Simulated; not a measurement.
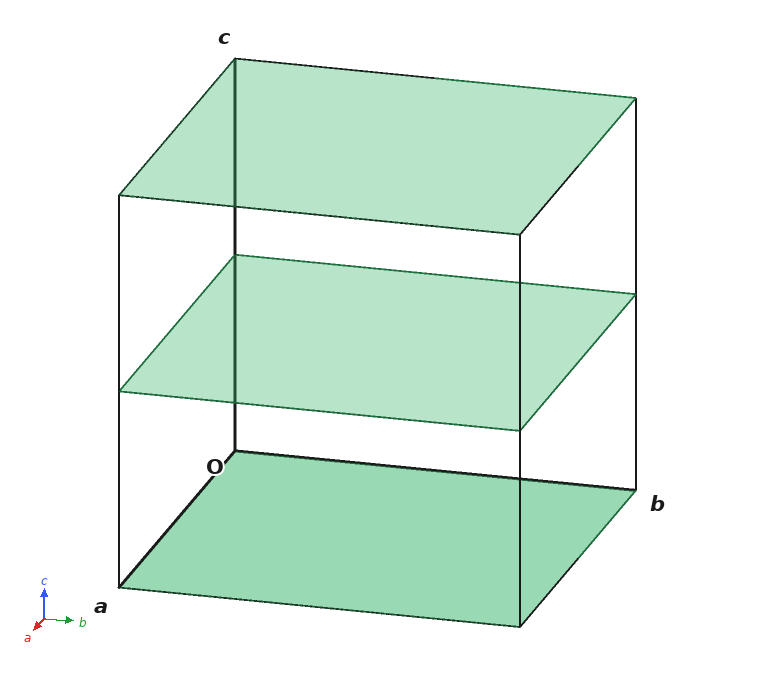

For Co₃O₄, the input geometry of an electronic-structure calculation (not necessarily at equilibrium): every member of one family of equally spaced planes, hx + ky + lz = a whole number, that cuts the unit cell is shaded (one member passes through the origin O). Geometry calculated from the standardised cell; symmetry tolerance 0.002 Å.

a = 8.065 Å, b = 8.065 Å, c = 8.065 Å, α = 90.00°, β = 90.00°, γ = 90.00°.

Q: Index the planes.

A: (0 0 2); the opposite sign names the same planes. The member next to the origin meets the axes a never, b never, c at 1/2.

Q: What is the spacing?

A: d = 4.032 Å.

Q: The space group is No. 227, Fd-3m, origin choice 1. How many reflections hkl are equivalent to this one (itself included), and does it occur?

A: 6 reflections are equivalent in the Laue class m-3m. The reflection is systematically absent, by a glide plane.

Run time: the run behind this (14 atoms in its input) needed 2 min on 2 threads of Arm Neoverse V1, with a peak memory of 0.91 GiB. The host was shared, so the time is rough. The program was a development build.
